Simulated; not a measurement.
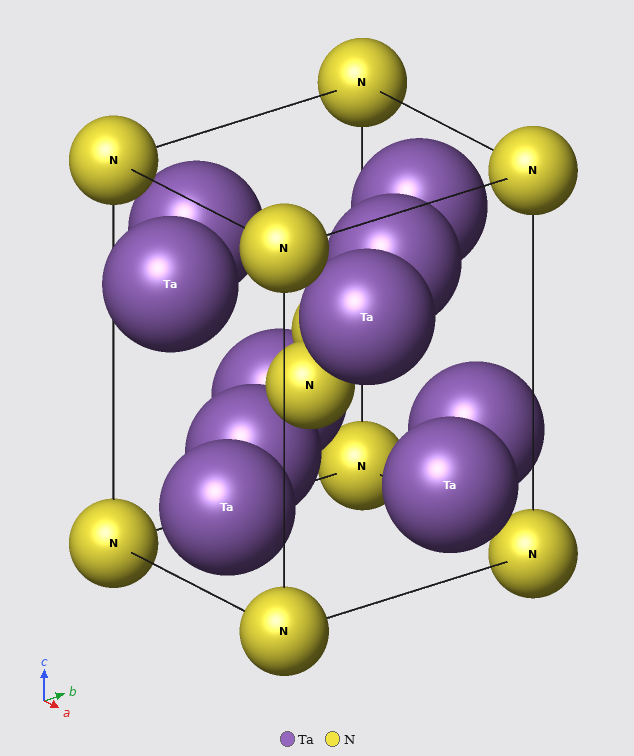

Structure drawing (spheres-only), viewed slightly off an axis. The outline marks the conventional unit cell.

Ta₂N, space group P-31m (No. 162), a = 5.314 Å, b = 5.314 Å, c = 4.956 Å, α = 90.00°, β = 90.00°, γ = 120.00°. Origin of the cell: a structure listed in the Materials Project. Earlier steps of the study may have refined or changed the cell and positions. It went into a calculation with the program.

This one geometry was computed with an electronic-structure code (DFT, plane waves, PAW) at three levels of theory: PBE, LDA and r2SCAN.

Which level gives the highest pressure at this volume, and what does that say about its equilibrium volume?

Answer. Highest: PBE (0.0 GPa), which points to the largest equilibrium volume. Lowest, with the smallest volume: LDA (-13.6 GPa). Levels within 0.5 GPa of each other can't be told apart.

How does the band gap change with the level of theory?

Answer. All levels give a metal.

Collect the results in a table.

Answer.
| level | cutoff (eV) | k-mesh of the run's cell | gap (eV) | pressure (GPa) |
| --- | --- | --- | --- | --- |
| PBE | 420 | 12×12×8 | metal | 0.0 |
| LDA | 420 | 12×12×8 | metal | -13.6 |
| r2SCAN | 500 | 12×12×8 | metal | -4.0 |

Gaps are taken on the k-mesh, the band path or extra points of each run.

Wall-clock times with 9 atoms in the input: LDA single point, 5.4 min; PBE single point, 6.4 min; r2SCAN single point, 8.3 min. They ran on one thread of Intel Xeon Platinum 8259CL (Skylake/Cascade Lake). This isn't a like-for-like benchmark. The hosts were shared, and the program was a development build.
